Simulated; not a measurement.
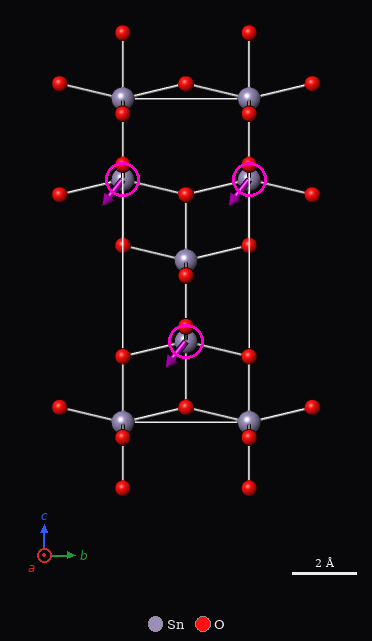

Crystalline SnO2 (I4_1/amd): Sn1 (one in each cell of 6 atoms) is moved towards the nearest copy of atom 2 (Sn) at 3.250 Å, all else fixed. The picture shows the reference cell. The purple arrows give the direction of positive displacement. The ringed atoms are those of the scanned coordinate. The picture is a ball-and-stick view of the conventional cell (2 times the calculation's cell), seen along the a axis. Lengths and directions refer to the drawn axes.

Computed with DFT LDA, scalar-relativistic, plane waves, PAW. Set-up: plane-wave cutoff 420 eV; k-point mesh 10 × 10 × 10; occupations gaussian; smearing width 0.05 eV; no spin polarisation. Energies (free energies at the smearing named) are counted from the cell as listed in its source, which wasn't relaxed.

```
Sn O
1.0
    -2.00007    2.00007    5.12368
     2.00007   -2.00007    5.12368
     2.00007    2.00007   -5.12368
Sn O
2 4
Direct
  0.75000 0.25000 0.50000
  0.00000 0.00000 0.00000
  0.79652 0.79652 0.00000
  0.95348 0.45348 0.50000
  0.20348 0.20348 0.00000
  0.54652 0.04652 0.50000
```

Question: What energies does the calculation give (the displacement: −0.1000, −0.0750, −0.0500, −0.0250, 0.0000, 0.0250, 0.0500, 0.0750, 0.0875, 0.1000 Å)?

Answer:
```
displacement (Å)  E − E(ref) (meV/cell)
         −0.1000                  103.6
         −0.0750                   58.8
         −0.0500                   26.4
         −0.0250                    6.7
          0.0000                    0.0
          0.0250                    6.8
          0.0500                   27.7
          0.0750                   63.2
          0.0875                   86.7
          0.1000                  114.0
```

The lowest computed point lies at the displacement 0.00 Å (0.0 meV/cell). A fit over the points gives a curvature at zero of about 22 eV/Å². The well is nearly symmetric. At the highest point the shortest interatomic distance is 1.98 Å, against 2.06 Å in the reference. The distortion takes the space group from I4_1/amd to Cm.

Cost: 10 of the runs behind this (LDA single point; inputs of 6 atoms) took 6.9 to 59 s of wall time each (median 32 s), on 2 threads of Arm Neoverse V2 or virtual AMD Turin (Zen 5). Launch command: `dft run input.yaml --threads 2 --pin off --max-ram 5120MiB --backend cpu --events-out ev --progress --plain --runs-dir out`. The hosts were shared with other jobs. The program was a development build.
